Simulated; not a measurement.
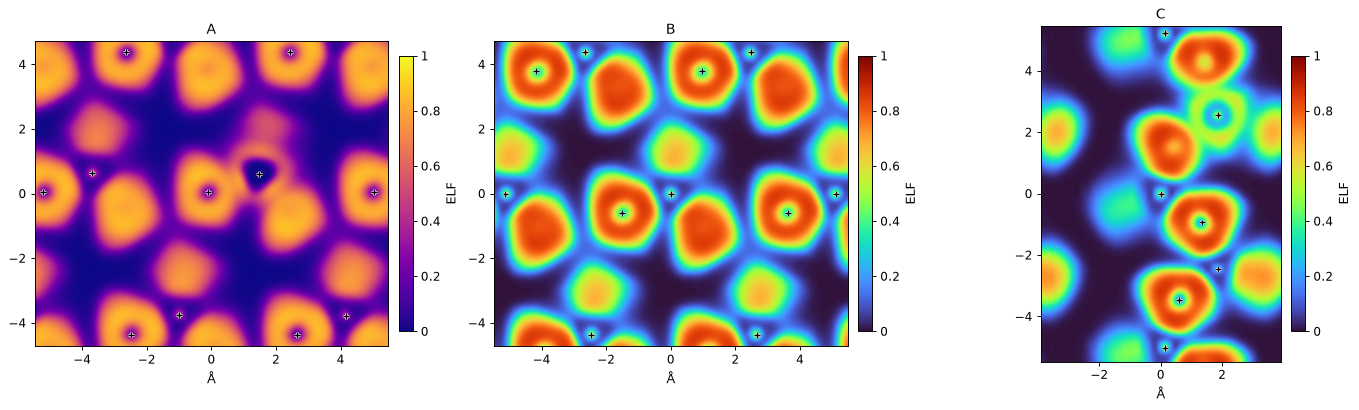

The electron localisation function of 3 systems, each on a plane through atoms (crosses mark nuclei in the plane).

Computed with DFT PBE, scalar-relativistic, plane waves, PAW.

System 1: SiO$_{2}$, the (111) plane of the calculation cell. Space group I-42d; a structure from a database of computed crystals, not necessarily the ambient phase.

```
CELL_PARAMETERS angstrom
-5.02630 5.02630 0.00000
5.02630 5.02630 0.00000
0.00000 0.00000 -7.37174
ATOMIC_POSITIONS crystal
Si 0.50000 0.00000 0.50000
Si 0.00000 0.00000 0.00000
Si 0.00000 0.50000 0.50000
Si 0.50000 0.50000 0.00000
Si 0.75000 0.25000 0.25000
Si 0.25000 0.25000 0.75000
Si 0.25000 0.75000 0.25000
Si 0.75000 0.75000 0.75000
O 0.57876 0.17124 0.37500
O 0.07876 0.17124 0.87500
O 0.07876 0.67124 0.37500
O 0.57876 0.67124 0.87500
O 0.67124 0.42124 0.12500
O 0.17124 0.42124 0.62500
O 0.17124 0.92124 0.12500
O 0.67124 0.92124 0.62500
O 0.82876 0.07876 0.12500
O 0.32876 0.07876 0.62500
O 0.32876 0.57876 0.12500
O 0.82876 0.57876 0.62500
O 0.92124 0.32876 0.37500
O 0.42124 0.32876 0.87500
O 0.42124 0.82876 0.37500
O 0.92124 0.82876 0.87500
```

System 2: Si$_{7}$PO$_{16}$ (cell with a defect), the (111) plane of the calculation cell. Spin-polarised.

System 3: Si$_{7}$AsO$_{16}$ (cell with a defect), the (101̄) plane of the calculation cell. Spin-polarised.

```cif
data_structure
_symmetry_space_group_name_H-M 'P 1'
_symmetry_Int_Tables_number 1
_cell_length_a 7.1083
_cell_length_b 7.1083
_cell_length_c 7.3717
_cell_angle_alpha 90.000
_cell_angle_beta 90.000
_cell_angle_gamma 90.000
_cell_volume 372.47
loop_
_atom_site_label
_atom_site_type_symbol
_atom_site_fract_x
_atom_site_fract_y
_atom_site_fract_z
_atom_site_occupancy
As1 As 0.50000 0.00000 0.50000 1
Si1 Si 0.00000 0.00000 0.01897 1
Si2 Si 0.00000 0.50000 0.50000 1
Si3 Si 0.50000 0.50000 0.98103 1
Si4 Si 0.74269 0.26220 0.24261 1
Si5 Si 0.23780 0.24269 0.75739 1
Si6 Si 0.25731 0.73780 0.24261 1
Si7 Si 0.76220 0.75731 0.75739 1
O1 O 0.55306 0.20964 0.36033 1
O2 O 0.07369 0.17795 0.89868 1
O3 O 0.09017 0.66254 0.37307 1
O4 O 0.57525 0.67659 0.85954 1
O5 O 0.67795 0.42631 0.10132 1
O6 O 0.16254 0.40983 0.62693 1
O7 O 0.17659 0.92475 0.14046 1
O8 O 0.70964 0.94694 0.63967 1
O9 O 0.82341 0.07525 0.14046 1
O10 O 0.29036 0.05306 0.63967 1
O11 O 0.32205 0.57369 0.10132 1
O12 O 0.83746 0.59017 0.62693 1
O13 O 0.90983 0.33746 0.37307 1
O14 O 0.42475 0.32341 0.85954 1
O15 O 0.44694 0.79036 0.36033 1
O16 O 0.92631 0.82205 0.89868 1
```

Which map belongs to which system?

Answer. Panel A is system 2, Si$_{7}$PO$_{16}$: the plane holds P, Si and O. Si–O (1.63 Å): the ELF peaks at about 0.85 between the atoms, as expected for a polar covalent bond. Panel B is system 1, SiO$_{2}$: the plane holds Si and O. Si–O (1.63 Å): the ELF peaks at about 0.85 between the atoms, as expected for a polar covalent bond. Panel C is system 3, Si$_{7}$AsO$_{16}$: the plane holds As, Si and O. Si–O (1.63 Å): the ELF peaks at about 0.85 between the atoms, as expected for a shared but strongly polarised pair.

Wall times with 24 atoms in the input: PBE single point, 0.98 s; PBE relaxation (2 runs), 13 to 15 s each. They ran on 8 threads of Arm Neoverse V2. Launch command: `dft run input.yaml --threads 8 --pin off --max-ram 16384MiB --backend cpu --events-out ev --progress --plain --runs-dir out`. This isn't a like-for-like benchmark. The hosts were shared, so the times are rough. The program was a development build.
